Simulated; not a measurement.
# Zn₁₇Se₁₆ (charge +2): geometry relaxation (part 3 of 3)

The same run, continued: Zn₁₇Se₁₆ (defect cell, 33 atoms in the cell, total charge +2); DFT PBE, scalar-relativistic, plane waves, PAW, no spin polarisation; cutoff 420 eV, 2×2×2 k-mesh, Gaussian smearing of 0.01 eV. The structure derives from a Materials Project entry. It belongs to a series of runs on one base structure; here: Zn interstitial, charge +2, atoms relaxed at the host's cell.

**Output, continued**
```
--- Relaxed structure (4 steps of the walk, 4 accepted, 0 SCFs on fresh bases) ---
  F+E_penalty+E_count = -143965.49078720 eV   max|allowed force component| = 1.392e-2 eV/Å
  atoms:
    - { symbol: Zn, position: [0.23891509545282566, 0.23649636188711604, 0.5000154545159343] }
    - { symbol: Zn, position: [0.2388221512343901, 0.49777900312163803, 0.2388716328793113] }
    - { symbol: Zn, position: [0.25009677174430156, 0.7477879037228807, 2.8777635625865106e-6] }
    - { symbol: Zn, position: [0.00010861751709567713, 0.2479530255616953, 0.7500280292335901] }
    - { symbol: Zn, position: [0.2500284344328248, -0.002231643451595572, 0.7501285099366599] }
    - { symbol: Zn, position: [0.01984799338499309, 0.49790898375716314, 0.5001859665231516] }
    - { symbol: Zn, position: [0.00014255304010069025, 0.7478604163315281, 0.2500790388517077] }
    - { symbol: Zn, position: [0.7500430465747093, 0.24787611584413044, 3.6395907950292905e-5] }
    - { symbol: Zn, position: [0.9806303932531983, 0.9782214621558813, 0.9804348075338449] }
    - { symbol: Zn, position: [0.7612588155653737, 0.4978931047088132, 0.7612927619180061] }
    - { symbol: Zn, position: [0.7613502987138103, 0.7590869855279558, 0.4999000688193529] }
    - { symbol: Zn, position: [0.5002472527936229, 0.23676383774401097, 0.2388461914841878] }
    - { symbol: Zn, position: [0.7501649634449454, -0.0021385133318410354, 0.24999949562998136] }
    - { symbol: Zn, position: [0.5000285667046092, 0.4978418975005827, 0.019345179509940566] }
    - { symbol: Zn, position: [0.5003672765967312, 0.7591638170633116, 0.7612626094853827] }
    - { symbol: Zn, position: [0.5001445346540445, 0.017658654460115143, 0.4999575708032052] }
    - { symbol: Se, position: [-0.003295397210582862, 0.24595565501374247, 0.5000316333964062] }
    - { symbol: Se, position: [-0.0033996955284091718, 0.49784369416017116, 0.24821603388977073] }
    - { symbol: Se, position: [0.0036260991789799912, 0.7494081798148184, 0.0035462086912495527] }
    - { symbol: Se, position: [0.7519883788258382, 0.24630803164037218, 0.7519320704096661] }
    - { symbol: Se, position: [0.003530970407241041, 0.0013498179826004764, 0.7515867903138671] }
    - { symbol: Se, position: [0.751306846592106, 0.49792971850578677, 0.5000766820330884] }
    - { symbol: Se, position: [0.7519674476059459, 0.7497001796464433, 0.2482923870558486] }
    - { symbol: Se, position: [0.5000475780815, 0.24598573449660024, -0.0034833918359276905] }
    - { symbol: Se, position: [0.7518654222600063, 0.0014269460207040896, 0.0035537926714009904] }
    - { symbol: Se, position: [0.5001081061206539, 0.49784100671426385, 0.7511865244431932] }
    - { symbol: Se, position: [0.500165611167515, 0.748976755938183, 0.4999928759859362] }
    - { symbol: Se, position: [0.24905462513944693, 0.24672652982480486, 0.24898763165686358] }
    - { symbol: Se, position: [0.5001458934450306, -0.005588438123154085, 0.24807021866082382] }
    - { symbol: Se, position: [0.2482056988128311, 0.4978419714476101, -0.0033487759288046287] }
    - { symbol: Se, position: [0.24874174006287308, 0.7497602580281967, 0.7520109773868723] }
    - { symbol: Se, position: [0.24826070985047183, -0.005709777118009851, 0.500124031576079] }
    - { symbol: Zn, position: [0.5002037515809767, 0.4979535585034816, 0.5000102840978986] }
```

**Trajectory as extended XYZ (Å, eV, eV/Å), 4 frames, from step=1 to step=4**
```
33
Lattice="5.7318 -5.7318 -5.7318 -5.7318 -5.7318 5.7318 -5.7318 5.7318 -5.7318" Properties=species:S:1:pos:R:3:forces:R:3 step=1 energy=-143965.24567
Zn   -2.8552    0.1325   -2.8933   -0.0685  -0.0240   0.0507
Zn   -2.8196   -2.8256    0.0837   -0.0800  -0.0223   0.0679
Zn   -2.8554   -5.7219    2.8553    0.0026  -0.0153   0.0096
Zn   -5.7215    2.8751   -2.8760   -0.0151   0.0199   0.0282
Zn   -2.8560    2.8761   -5.7428   -0.0098   0.0125  -0.0187
Zn   -5.6368   -0.0758   -0.0951    0.2274  -0.2517  -0.2487
Zn   -5.7211   -2.8568    2.8554    0.0122   0.0101  -0.0036
Zn    2.8762   -5.7219   -2.8755    0.0085  -0.0112   0.0192
Zn   -5.6382   -5.6391   -5.6589    0.2081   0.2137   0.2190
Zn   -2.8801   -2.8767   -5.8073    0.1568   0.1486  -0.3048
Zn   -2.8301   -5.8270   -2.8828   -0.1392  -0.0270   0.0132
Zn    0.0900   -2.8830   -2.9094    0.2375   0.1260   0.1671
Zn    2.8763   -2.8562   -5.7423   -0.0002  -0.0042   0.0128
Zn   -0.0739   -5.6383   -0.0943   -0.2427   0.2624  -0.2554
Zn   -5.7851   -2.8638   -2.8744   -0.2139   0.0613  -0.0339
Zn   -0.0731   -0.0741   -5.6588   -0.2018  -0.2286   0.1615
Se   -4.2860    1.4577   -1.4458   -0.0893   0.0536   0.0663
Se   -4.2856   -1.4257    1.4383   -0.0629   0.0815   0.0426
Se   -4.2862   -4.2873    4.2733   -0.0828  -0.1030  -0.0518
Se   -1.4251   -1.4259   -7.1901   -0.0089  -0.0304   0.0488
Se   -4.2865    4.2928   -4.3070   -0.0329  -0.0069  -0.0630
Se   -1.3535   -4.3343   -4.3602   -0.6067   0.3695   0.4161
Se   -1.4246   -7.1709   -1.4458    0.1041  -0.0700   0.0942
Se    1.4580   -4.2867   -1.4459   -0.0046  -0.0227   0.0276
Se    4.2936   -4.2874   -4.3071    0.0073  -0.0222  -0.0467
Se   -4.3376   -1.3556   -4.4008    0.5182  -0.5704   0.7484
Se   -4.3384   -4.3211   -1.3840    0.6423   0.4384  -0.5460
Se   -1.3717   -1.3470   -1.4059   -0.4814  -0.5951  -0.5582
Se    1.4588   -1.4256   -4.3072    0.0309   0.0690  -0.0706
Se   -1.4250   -4.2866    1.4377    0.0850  -0.0621   0.0304
Se   -7.1694   -1.4262   -1.4467    0.0153   0.0482   0.0169
Se   -1.4246    1.4586   -4.3080    0.1425   0.1218  -0.1394
Zn   -2.8477   -2.8481   -2.8941   -0.0582   0.0306   0.1004
33
Lattice="5.7318 -5.7318 -5.7318 -5.7318 -5.7318 5.7318 -5.7318 5.7318 -5.7318" Properties=species:S:1:pos:R:3:forces:R:3 step=2 energy=-143965.46477
Zn   -2.8480    0.1647   -2.8854   -0.0202  -0.0350   0.0195
Zn   -2.8377   -2.8362    0.1248   -0.0429  -0.0232   0.0303
Zn   -2.8534   -5.7194    2.8514    0.0022   0.0105  -0.0074
Zn   -5.7211    2.8802   -2.8768    0.0031  -0.0085  -0.0110
Zn   -2.8550    2.8823   -5.7479   -0.0011  -0.0024   0.0031
Zn   -5.6462   -0.0660   -0.0904    0.0935  -0.0842  -0.0868
Zn   -5.7174   -2.8526    2.8551   -0.0018  -0.0041   0.0014
Zn    2.8772   -5.7185   -2.8721   -0.0019   0.0113  -0.0016
Zn   -5.6540   -5.6521   -5.6770    0.0943   0.1030   0.0913
Zn   -2.8704   -2.8582   -5.8662    0.0769   0.0445  -0.0847
Zn   -2.8437   -5.8691   -2.8775   -0.0411   0.0267  -0.0140
Zn    0.1408   -2.8709   -2.8997    0.0642   0.0469   0.0568
Zn    2.8762   -2.8555   -5.7430   -0.0004  -0.0009  -0.0006
Zn   -0.0511   -5.6548   -0.0740   -0.1114   0.1160  -0.1187
Zn   -5.8432   -2.8675   -2.8705   -0.0851   0.0279  -0.0245
Zn   -0.0596   -0.0623   -5.6790   -0.0884  -0.0791   0.0964
Se   -4.3015    1.4717   -1.4338   -0.0027   0.0200   0.0127
Se   -4.3016   -1.4032    1.4516    0.0095  -0.0067  -0.0115
Se   -4.3001   -4.3031    4.2589   -0.0261  -0.0133  -0.0086
Se   -1.4081   -1.4091   -7.2046   -0.0455  -0.0331   0.0399
Se   -4.3031    4.2848   -4.3279    0.0090  -0.0084   0.0136
Se   -1.4154   -4.2931   -4.3143   -0.0577  -0.0126  -0.0145
Se   -1.4045   -7.1814   -1.4262    0.0259  -0.0270   0.0142
Se    1.4685   -4.2982   -1.4288    0.0054  -0.0070  -0.0170
Se    4.2813   -4.3033   -4.3261    0.0150   0.0089   0.0154
Se   -4.2893   -1.4163   -4.3145    0.0154  -0.0103   0.0495
Se   -4.2807   -4.2828   -1.4444    0.0242  -0.0428   0.0268
Se   -1.4230   -1.4181   -1.4505    0.0343   0.0104  -0.0367
Se    1.4727   -1.4044   -4.3275   -0.0105  -0.0147   0.0031
Se   -1.4055   -4.3001    1.4465    0.0033  -0.0011   0.0133
Se   -7.1809   -1.4058   -1.4364    0.0206  -0.0314  -0.0079
Se   -1.4028    1.4768   -4.3300    0.0237   0.0229  -0.0322
Zn   -2.8546   -2.8542   -2.8796    0.0160  -0.0034  -0.0098
33
Lattice="5.7318 -5.7318 -5.7318 -5.7318 -5.7318 5.7318 -5.7318 5.7318 -5.7318" Properties=species:S:1:pos:R:3:forces:R:3 step=3 energy=-143965.49079
Zn   -2.8521    0.1410   -2.8798   -0.0010  -0.0090   0.0000
Zn   -2.8534   -2.8529    0.1151   -0.0003  -0.0008  -0.0082
Zn   -2.8527   -5.7196    2.8526   -0.0004  -0.0007  -0.0014
Zn   -5.7196    2.8772   -2.8784    0.0008   0.0008  -0.0015
Zn   -2.8537    2.8792   -5.7455    0.0012  -0.0018   0.0001
Zn   -5.6071   -0.1007   -0.1268   -0.0107   0.0111   0.0126
Zn   -5.7191   -2.8540    2.8523    0.0006   0.0000  -0.0005
Zn    2.8781   -5.7196   -2.8785    0.0007  -0.0005  -0.0009
Zn   -5.6058   -5.6081   -5.6334   -0.0129  -0.0114  -0.0108
Zn   -2.8540   -2.8536   -5.8731    0.0015  -0.0011   0.0068
Zn   -2.8523   -5.8495   -2.8783   -0.0005   0.0085  -0.0007
Zn    0.1412   -2.8554   -2.8792   -0.0082   0.0017  -0.0004
Zn    2.8791   -2.8546   -5.7450   -0.0009   0.0000   0.0001
Zn   -0.0983   -5.6087   -0.1234    0.0090  -0.0092   0.0088
Zn   -5.8467   -2.8560   -2.8800    0.0064   0.0015   0.0010
Zn   -0.1001   -0.1023   -5.6311    0.0126   0.0139  -0.0135
Se   -4.2947    1.4752   -1.4374    0.0009   0.0018  -0.0016
Se   -4.2957   -1.4113    1.4503    0.0023  -0.0019   0.0012
Se   -4.2950   -4.2959    4.2543    0.0016   0.0005   0.0009
Se   -1.4115   -1.4121   -7.2083   -0.0017  -0.0022  -0.0010
Se   -4.2954    4.2799   -4.3204    0.0028  -0.0012   0.0013
Se   -1.4140   -4.2940   -4.3186    0.0107  -0.0104  -0.0119
Se   -1.4102   -7.1840   -1.4361   -0.0027   0.0008  -0.0024
Se    1.4762   -4.2961   -1.4363    0.0008   0.0004  -0.0019
Se    4.2810   -4.2973   -4.3217   -0.0005   0.0022   0.0025
Se   -4.2926   -1.4144   -4.3186   -0.0074   0.0078  -0.0067
Se   -4.2920   -4.2939   -1.4397   -0.0122  -0.0110   0.0124
Se   -1.4138   -1.4146   -1.4405    0.0111   0.0103   0.0101
Se    1.4769   -1.4128   -4.3206    0.0002  -0.0016   0.0016
Se   -1.4117   -4.2954    1.4501    0.0001   0.0000   0.0009
Se   -7.1821   -1.4128   -1.4386   -0.0014  -0.0006   0.0003
Se   -1.4109    1.4763   -4.3223   -0.0023  -0.0007   0.0034
Zn   -2.8530   -2.8553   -2.8788   -0.0002   0.0026  -0.0005
33
Lattice="5.7318 -5.7318 -5.7318 -5.7318 -5.7318 5.7318 -5.7318 5.7318 -5.7318" Properties=species:S:1:pos:R:3:forces:R:3 step=4 energy=-143965.49079
Zn   -2.8521    0.1410   -2.8798   -0.0010  -0.0090   0.0000
Zn   -2.8534   -2.8529    0.1151   -0.0003  -0.0008  -0.0082
Zn   -2.8527   -5.7196    2.8526   -0.0004  -0.0007  -0.0014
Zn   -5.7196    2.8772   -2.8784    0.0008   0.0008  -0.0015
Zn   -2.8537    2.8792   -5.7455    0.0012  -0.0018   0.0001
Zn   -5.6071   -0.1007   -0.1268   -0.0107   0.0111   0.0126
Zn   -5.7191   -2.8540    2.8523    0.0006   0.0000  -0.0005
Zn    2.8781   -5.7196   -2.8785    0.0007  -0.0005  -0.0009
Zn   -5.6058   -5.6081   -5.6334   -0.0129  -0.0113  -0.0107
Zn   -2.8540   -2.8536   -5.8731    0.0015  -0.0011   0.0068
Zn   -2.8523   -5.8495   -2.8783   -0.0005   0.0085  -0.0007
Zn    0.1412   -2.8554   -2.8792   -0.0082   0.0017  -0.0004
Zn    2.8791   -2.8546   -5.7450   -0.0009   0.0000   0.0001
Zn   -0.0983   -5.6087   -0.1234    0.0090  -0.0092   0.0088
Zn   -5.8467   -2.8560   -2.8800    0.0064   0.0015   0.0010
Zn   -0.1001   -0.1023   -5.6311    0.0126   0.0139  -0.0135
Se   -4.2947    1.4752   -1.4374    0.0009   0.0018  -0.0016
Se   -4.2957   -1.4113    1.4503    0.0023  -0.0019   0.0012
Se   -4.2950   -4.2959    4.2543    0.0016   0.0005   0.0009
Se   -1.4115   -1.4121   -7.2083   -0.0017  -0.0022  -0.0010
Se   -4.2954    4.2799   -4.3204    0.0028  -0.0012   0.0013
Se   -1.4140   -4.2940   -4.3186    0.0107  -0.0104  -0.0119
Se   -1.4102   -7.1840   -1.4361   -0.0027   0.0008  -0.0024
Se    1.4762   -4.2961   -1.4363    0.0008   0.0004  -0.0019
Se    4.2810   -4.2973   -4.3217   -0.0006   0.0022   0.0025
Se   -4.2926   -1.4144   -4.3186   -0.0074   0.0078  -0.0067
Se   -4.2920   -4.2939   -1.4397   -0.0122  -0.0110   0.0124
Se   -1.4138   -1.4146   -1.4405    0.0111   0.0103   0.0100
Se    1.4769   -1.4128   -4.3206    0.0003  -0.0016   0.0016
Se   -1.4117   -4.2954    1.4501    0.0001   0.0000   0.0009
Se   -7.1821   -1.4128   -1.4386   -0.0014  -0.0006   0.0003
Se   -1.4109    1.4763   -4.3223   -0.0023  -0.0006   0.0034
Zn   -2.8530   -2.8553   -2.8788   -0.0002   0.0026  -0.0005
```

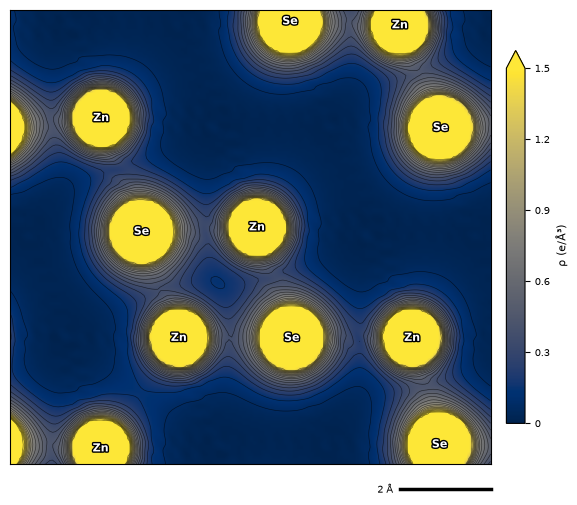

*Valence electron density on the (100) plane of the calculation cell.*

Zn–Se (2.43 Å): ρ is about 0.47 e/Å³ halfway. Zn–Se (2.49 Å): ρ is about 0.4 e/Å³ halfway. Zn–Se (2.56 Å): the density is about 0.38 e/Å³ at the midpoint, with its minimum of 0.33 e/Å³ about 1.2 Å from Zn. Zn–Se (2.66 Å): ρ at the midpoint is about 0.31 e/Å³, with its minimum of 0.24 e/Å³ about 1.2 Å from Zn. The density dies away to nearly zero in the voids. The fields are those of the smooth PAW valence density.

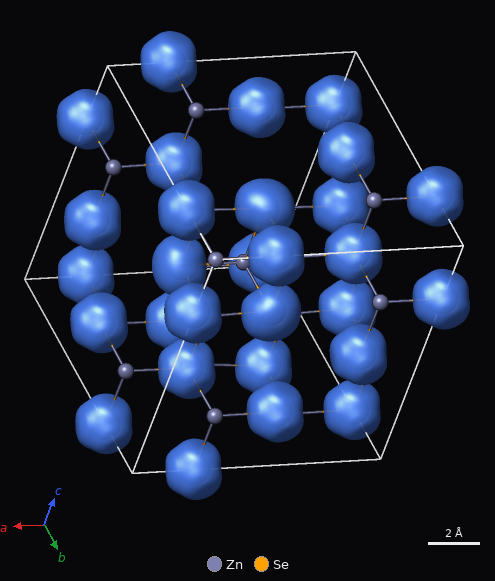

*Isosurface of the ELF at 0.7 (blue), seen at an oblique angle. Only the valence region is drawn (cores and ρ < 0.01 e/Å³ removed). Sticks mark near contacts. The outline is the calculation cell.*

Values along the shortest contacts: Zn–Se (2.43 Å): the ELF is about 0.60 at the midpoint. Zn–Se (2.49 Å): the ELF is about 0.50 at the midpoint.

Run time: the PBE relaxation behind this (33 atoms in its input) took 3.1 min (wall time) on 4 threads of Intel Xeon Platinum 8259CL (Skylake/Cascade Lake), with a peak memory of 3.8 GiB. Command: `dft run input.yaml --threads 4 --pin off --max-ram 10240MiB --backend cpu --events-out ev --progress --plain --runs-dir out`. The machine was shared, and the program was a development build.
